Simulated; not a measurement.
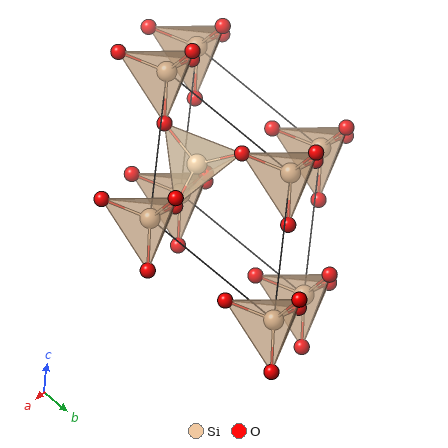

System: SiO₂, space group I-42d (No. 122). The picture shows the cell.

Starting cell:
```
CELL_PARAMETERS angstrom
-2.37405 2.37405 3.74400
2.37405 -2.37405 3.74400
2.37405 2.37405 -3.74400
ATOMIC_POSITIONS crystal
Si 0.00000 0.00000 0.00000
Si 0.75000 0.25000 0.50000
O 0.99838 0.62500 0.87338
O 0.37500 0.24838 0.37338
O 0.75162 0.12500 0.12662
O 0.87500 0.00162 0.62662
```

Method: homogeneous strain of a crystal along one Voigt pattern with engineering shear, fractional coordinates fixed, by plane-wave density functional theory with PAW datasets, free energies less that of the undisturbed cell; scalar-relativistic. Level: PBEsol, no spin polarisation.

| setting | value |
| --- | --- |
| wave cutoff | 420 eV |
| k mesh | 8×8×8 |
| occupations | Gaussian |
| smearing width | 0.05 eV |
| k shift | (0, 0, 0) (mesh steps) |
| start | as given |
| strain pattern | (0, 0, 0, 0, 0, 1) (xx yy zz yz xz xy with engineering shear) |

The points at strain −0.1125, −0.0375, 0.075 and 0.15 follow from computed ones by symmetry.

What does the calculation give for the energy change against strain? The strain takes the values −0.1500, −0.1125, −0.0750, −0.0375, 0.0000, 0.0187, 0.0375, 0.0562, 0.0750, 0.0937, 0.1125, 0.1312, 0.1500.

The energy rises on both sides of the starting structure, which is therefore the lowest of these points. The energy change is 109 meV/atom at strain −0.1500 and 109 meV/atom at 0.1500; the lowest computed point is at strain 0.0000 (0 meV/atom). The slope of stress against strain at the start, which at zero pressure is the clamped-ion constant C66, is 110 GPa.

```tsv
strain	energy change (meV/atom)
-0.1500	109
-0.1125	61
-0.0750	27
-0.0375	7
0.0000	0
0.0187	2
0.0375	7
0.0562	15
0.0750	27
0.0937	43
0.1125	61
0.1312	84
0.1500	109
```

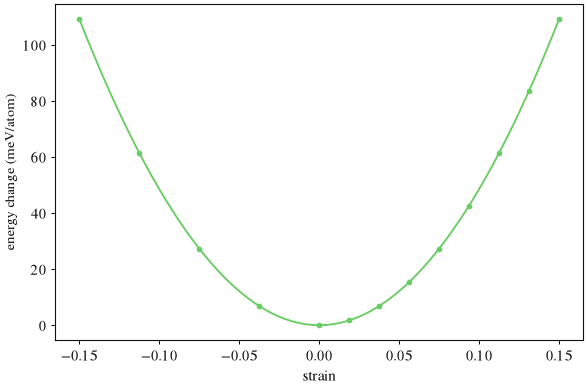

Limits of the calculation: reference crystal is not relaxed.

Time and hardware: 9 of the runs behind this (PBEsol single point; inputs of 6 atoms) needed 1.9 to 5.3 s of wall time each (median 1.9 s), on 2 to 4 threads of Arm Neoverse V2 or Intel Xeon 6975P-C (Granite Rapids). Launch command of the longest: `dft run input.yaml --threads 2 --pin off --max-ram 5120MiB --backend cpu --events-out ev --progress --plain --runs-dir out`. The hosts were shared, and the program was a development build.
